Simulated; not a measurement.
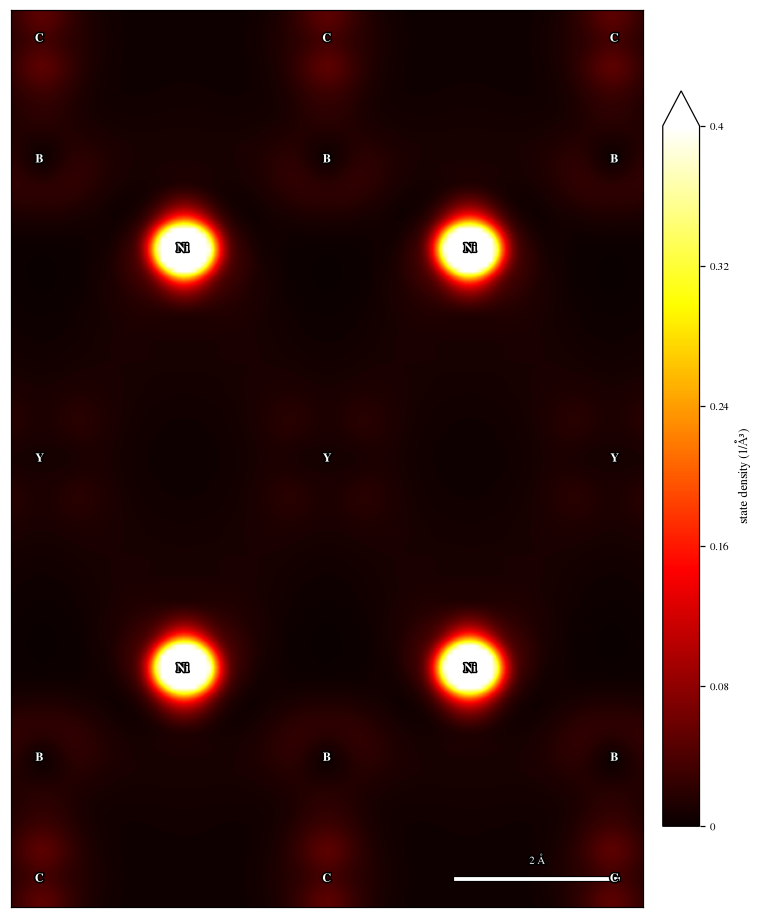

YNi$_{2}$B$_{2}$C. Density of the Kohn–Sham states from −0.25 to +0.25 eV about the Fermi level (the states at the Fermi level), scaled to one electron a cell: a map on the (010) plane of the conventional cell.

Space group I4/mmm; the calculation finds a residual pressure of about −6 GPa at this fixed cell; computed without spin polarisation. The cell comes from a database of computed structures, not from a measurement.

Computed with DFT PBEsol, scalar-relativistic, plane waves, PAW.

Core electrons are frozen (PAW), so the fields are smoothed inside the atomic spheres.

Which atoms and orbitals make up these states?

Answer. Löwdin projections on the PAW files' atomic orbitals give Ni 3d (45 %), Y 4d (20 %) and B 2p (20 %).
- In space (atomic cells sized by Bader volumes) the density divides as Ni about 65 %, Y about 15 %, B about 10 % and C about 10 %.
- Little of the density lies between the atoms' surroundings.

Of two timed runs behind this (inputs of 6 atoms), the shorter took 16 s of wall time and the longer 81 s, on 2 threads of Arm Neoverse N1. The hosts were shared, so the times are rough. The program was a development build.
